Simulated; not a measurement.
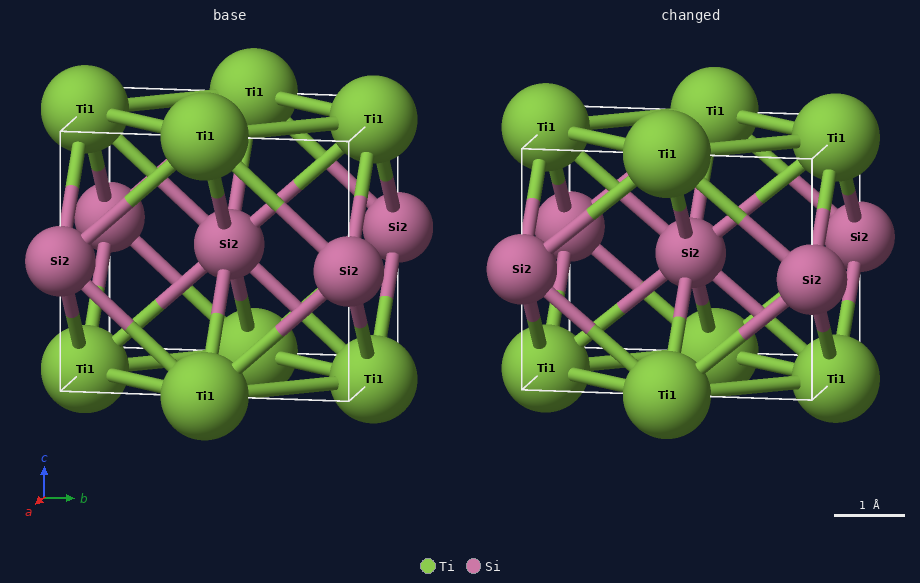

Left: a symmetric starting cell of TiSi. Right: the same structure after one change, at the same scale. The picture is a ball-and-stick view of the conventional cell (2 times the calculation's cell), seen slightly off an axis. Lengths and directions refer to the drawn axes.

All numbers below come from DFT PBE, scalar-relativistic, plane waves, PAW. (plane-wave cutoff 420 eV; k-point mesh 16 × 16 × 12; occupations gaussian; smearing width 0.1 eV; no spin polarisation)

What distinguishes the right structure from the left one?

The cell is strained by +0.6 % along b, −3.0 % along a, −7.2 % along c (volume −9.4 %), the atoms keeping their fractional coordinates. No relaxation follows. The starting cell wasn't computed here and needn't be at equilibrium, so the pressure needn't be due to the change alone.

And its effect?

Among the bonded contacts that change: Si–Ti 2.630 → 2.494 Å, Si–Ti 2.846 → 2.766 Å, Ti–Ti 2.790 → 2.764 Å. The space group stays Cmmm (No. 65). The pressure is 19.2 GPa (not all of it need come from the change, since the unchanged cell can be under pressure at this level too). The principal stresses (compression positive) are 26.7 GPa along c, 20.0 GPa along a, 10.9 GPa along b. All forces vanish by symmetry.

Run time: the PBE single point behind this (2 atoms in its input) took 29 s (wall time) on one thread (processor not recorded). The command was `dft run input.yaml --threads 1 --pin off --max-ram 1331MiB --backend cpu --events-out ev --progress --plain --runs-dir out`. The program was a development build.
